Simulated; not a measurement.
# Si₁₂HO₂₄ (cell with a defect): what the fields show

Input file:

```
crystal:
  lattice:
    - [5.1053795026, 0.0, 5.5850507228]
    - [5.1053795026, 0.0, -5.5850507228]
    - [1.0e-10, 8.8427766904, 0.0]
  atoms:
    - { symbol: Si, position: [0.7083333333, 0.0416666667, 0.25] }
    - { symbol: Si, position: [0.2083333333, 0.5416666667, 0.25] }
    - { symbol: Si, position: [0.9583333333, 0.2916666667, 0.75] }
    - { symbol: Si, position: [0.4583333333, 0.7916666667, 0.75] }
    - { symbol: Si, position: [0.2916666667, 0.9583333333, 0.25], spin: 0.091 }
    - { symbol: Si, position: [0.7916666667, 0.4583333333, 0.25], spin: 0.091 }
    - { symbol: Si, position: [0.5416666667, 0.2083333333, 0.75] }
    - { symbol: Si, position: [0.0416666667, 0.7083333333, 0.75] }
    - { symbol: Si, position: [0.75, 0.75, 0.0], spin: 0.091 }
    - { symbol: Si, position: [0.25, 0.25, 0.0] }
    - { symbol: Si, position: [0.0, 0.0, 0.5], spin: 0.091 }
    - { symbol: Si, position: [0.5, 0.5, 0.5] }
    - { symbol: O, position: [0.5, 1.0, 0.2919802235] }
    - { symbol: O, position: [0.0, 0.5, 0.2919802235], spin: 0.091 }
    - { symbol: O, position: [0.75, 0.25, 0.7919802235] }
    - { symbol: O, position: [0.25, 0.75, 0.7919802235] }
    - { symbol: O, position: [0.3226814991, 0.4893481657, 0.3959901117] }
    - { symbol: O, position: [0.8226814991, 0.9893481657, 0.3959901117], spin: 0.091 }
    - { symbol: O, position: [0.5726814991, 0.7393481657, 0.8959901117] }
    - { symbol: O, position: [0.0726814991, 0.2393481657, 0.8959901117] }
    - { symbol: O, position: [0.1773185009, 0.0106518343, 0.3959901117], spin: 0.091 }
    - { symbol: O, position: [0.6773185009, 0.5106518343, 0.3959901117] }
    - { symbol: O, position: [0.4273185009, 0.2606518343, 0.8959901117] }
    - { symbol: O, position: [0.9273185009, 0.7606518343, 0.8959901117] }
    - { symbol: O, position: [0.25, 0.75, 0.2080197765], spin: 0.091 }
    - { symbol: O, position: [0.75, 0.25, 0.2080197765] }
    - { symbol: O, position: [0.5, 1.0, 0.7080197765] }
    - { symbol: O, position: [0.0, 0.5, 0.7080197765] }
    - { symbol: O, position: [0.7606518343, 0.9273185009, 0.1040098883], spin: 0.091 }
    - { symbol: O, position: [0.2606518343, 0.4273185009, 0.1040098883] }
    - { symbol: O, position: [0.0106518343, 0.1773185009, 0.6040098883] }
    - { symbol: O, position: [0.5106518343, 0.6773185009, 0.6040098883] }
    - { symbol: O, position: [0.2393481657, 0.0726814991, 0.1040098883] }
    - { symbol: O, position: [0.7393481657, 0.5726814991, 0.1040098883], spin: 0.091 }
    - { symbol: O, position: [0.4893481657, 0.3226814991, 0.6040098883] }
    - { symbol: O, position: [0.9893481657, 0.8226814991, 0.6040098883] }
    - { symbol: H, position: [0.9583333333, 0.7916666667, 0.25], spin: 0.091 }
  host:
    lattice:
      - [5.1053795026, 0.0, 0.0]
      - [-2.5526897513, 4.4213883452, 0.0]
      - [0.0, 0.0, 5.5850507228]
    atoms:
      - { symbol: Si, position: [0.0, 0.5, 0.6666666667] }
      - { symbol: Si, position: [0.5, 0.5, 0.3333333333] }
      - { symbol: Si, position: [0.5, 0.0, 0.0] }
      - { symbol: O, position: [0.7919802235, 0.583960447, 0.5] }
      - { symbol: O, position: [0.2080197765, 0.7919802235, 0.8333333333] }
      - { symbol: O, position: [0.583960447, 0.7919802235, 0.1666666667] }
      - { symbol: O, position: [0.2080197765, 0.416039553, 0.5] }
      - { symbol: O, position: [0.7919802235, 0.2080197765, 0.8333333333] }
      - { symbol: O, position: [0.416039553, 0.2080197765, 0.1666666667] }
basis:
  ecutwfc: 420
  xc_grid: 2
kpoints:
  mp_grid: { grid: [2, 2, 2], shift: [0.5, 0.5, 0.5] }
hamiltonian:
  xc: pbe
scf:
  occupations: { method: gaussian, width: 0.01 }
output:
  forces: true
  stress: false
  eigenvalues: true
  populations: true
  charged_corrections: { defect_position: [0.95833333, 0.79166667, 0.25] }
  write_density: true
  write_potential: true
  elf: true
  volumetric_format: npy
magnetization:
  spin_polarized: true
relax:
  adjacent_minimum: "off"
  f_tol: 0.025
  max_steps: 45
```

Command:

```sh
dft run input.yaml --threads 4 --pin off --max-ram 10240MiB --backend cpu --events-out ev --progress --plain --runs-dir out
```

The fields are those of the run's last geometry, not of the input's.

Spin-polarised.

Method: DFT PBE, scalar-relativistic, plane waves, PAW.

In a PAW calculation such maps are meaningful between the atoms, not at the nuclei.

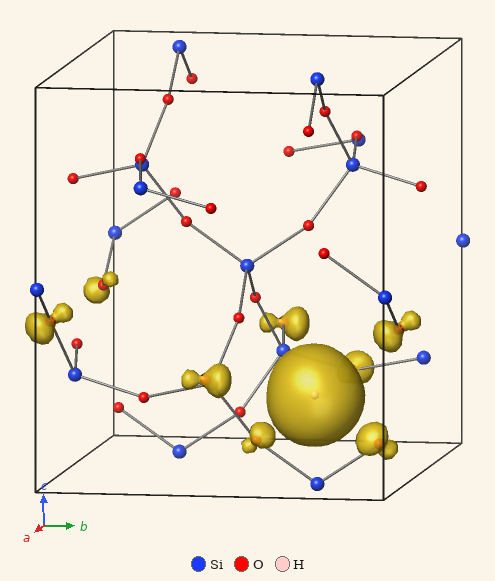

Figure 1. Isosurface of the spin density (up minus down) at +0.03 e/Å³ (yellow), seen slightly off an axis. Sticks mark near contacts.

**Where is the spin, and how is it ordered?**

The largest spin moments sit on H: +0.7 μB in one cell of 37 atoms: a single local moment. The cell of the calculation (37 atoms) carries 1.0 μB of net spin moment.

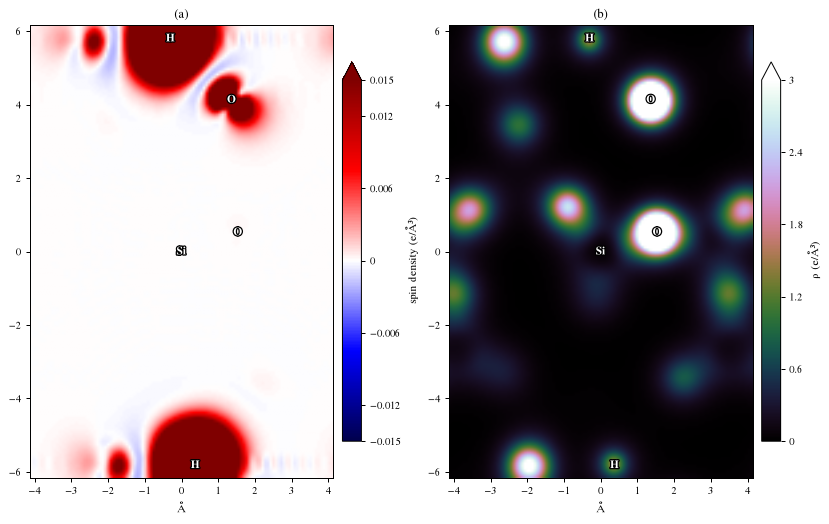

Figure 2. (a) spin density; (b) valence pseudo-density on the (101) plane of the calculation cell.

**Read the bonding off the picture.**

The section cuts through Si, O and H sites. Atoms just off the plane (Si, 0.3 Å away and O, 0.5 Å away) can leave unmarked features too. Si–O (1.62 Å): the density is about 1.2 e/Å³ at the midpoint. O–H (2.37 Å): ρ is about 0.15 e/Å³ halfway. Between the atoms the lowest density in this plane is 0.006 e/Å³.

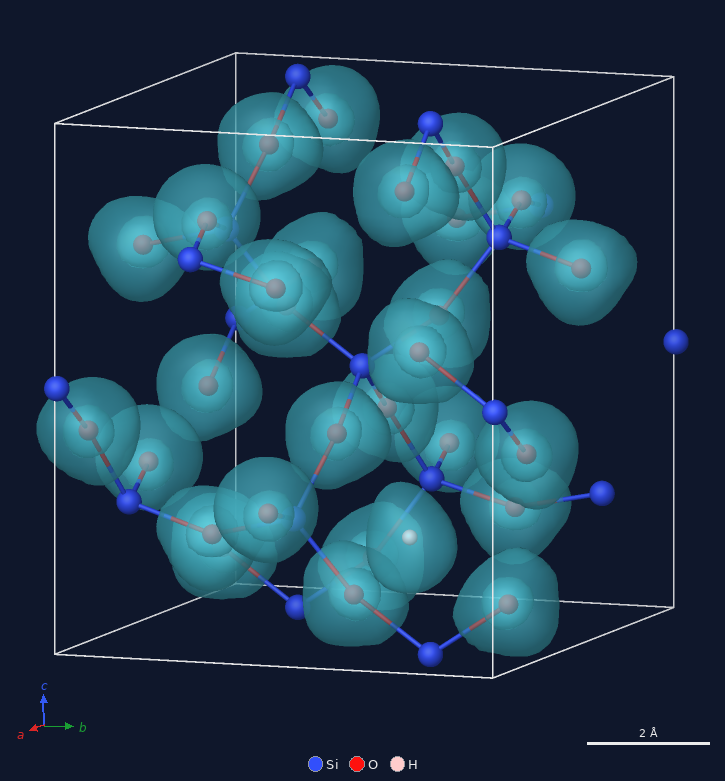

Figure 3. Isosurface of the ELF at 0.75 (cyan), seen slightly off an axis. Only the valence region is drawn (cores and ρ < 0.01 e/Å³ removed). Sticks mark near contacts.

**What do the ELF domains correspond to?**

The surface consists of one region around a hydrogen nucleus and 24 regions on O in which the atom's valence shell and bonds are merged, counted in one cell of 37 atoms. Regions shared between cells count once. Profiles from the grid: Si–O (1.62 Å): the ELF peaks at about 0.85 between the atoms (a short, strongly polar bond). O–H (2.37 Å): the ELF climbs to about 1 towards the hydrogen, as it does in any bond to H.

**Does the calculation give a band gap?**

It is gapped, with a Kohn–Sham gap of 3.6 eV on the k-point mesh, an upper bound to the gap of this method.

Cost: the PBE relaxation behind this (37 atoms in its input) needed 2.5 min of wall time on 4 threads of Arm Neoverse V1, with a peak memory of 1.6 GiB. The machine was shared with other jobs. The program was a development build.
